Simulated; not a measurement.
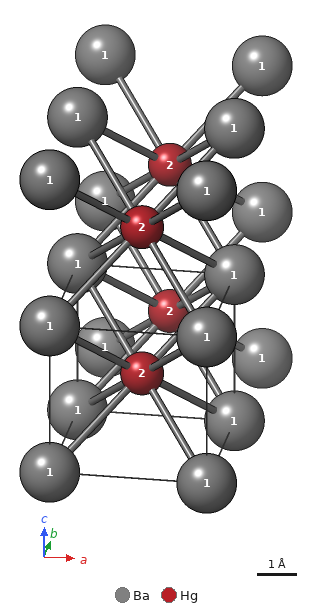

This is solid BaHg (set up in Pm-3m). The picture is a ball-and-stick view of the cell of the calculation, repeated 1 × 2 × 2 with one cell outlined, seen from a free direction.

Computed with DFT PBEsol, scalar-relativistic, plane waves, PAW. Set-up: plane-wave cutoff 420 eV; occupations gaussian; smearing width 0.1 eV; no spin polarisation. The k-mesh is chosen for each cell (10×10×10, 12×12×12).

Now this is done to it. Every barium atom is replaced by strontium, which gives SrHg. Cell and atoms are relaxed again (to zero pressure within 0.1 GPa, forces under 0.01 eV/Å).

Input file:
```yaml
crystal:
  lattice:
    - [3.9235835158, 0.0, 0.0]
    - [0.0, 3.9235835158, 0.0]
    - [0.0, 0.0, 3.9235835158]
  atoms:
    - { symbol: Sr, position: [0.0, 0.0, 0.0] }
    - { symbol: Hg, position: [0.5, 0.5, 0.5] }
basis:
  ecutwfc: 420
kpoints:
  mp_grid: { grid: [12, 12, 12] }
hamiltonian:
  xc: pbesol
scf:
  occupations: { method: gaussian, width: 0.1 }
output:
  forces: true
  stress: true
  eigenvalues: true
relax:
  adjacent_minimum: "off"
  f_tol: 0.01
  max_steps: 60
  cell: { stress_tol: 0.1 }
```

### What does the calculation give for the changed structure?

The volume per atom goes from 34.19 to 30.11 Å³. The drawn cell changes as follows: a = b = c 4.089 → 3.920 Å (−4.1 %); the volume changes by −11.9 %. The space group stays Pm-3m (No. 221).

The changed structure in the same view:

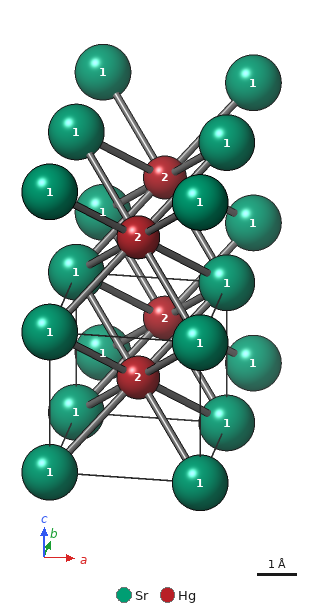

Of two of the runs behind this (PBEsol cell relaxation; inputs of 2 atoms), the shorter needed 12 s of wall time and the longer 29 s, on one thread (processor not recorded). The program was a development build.
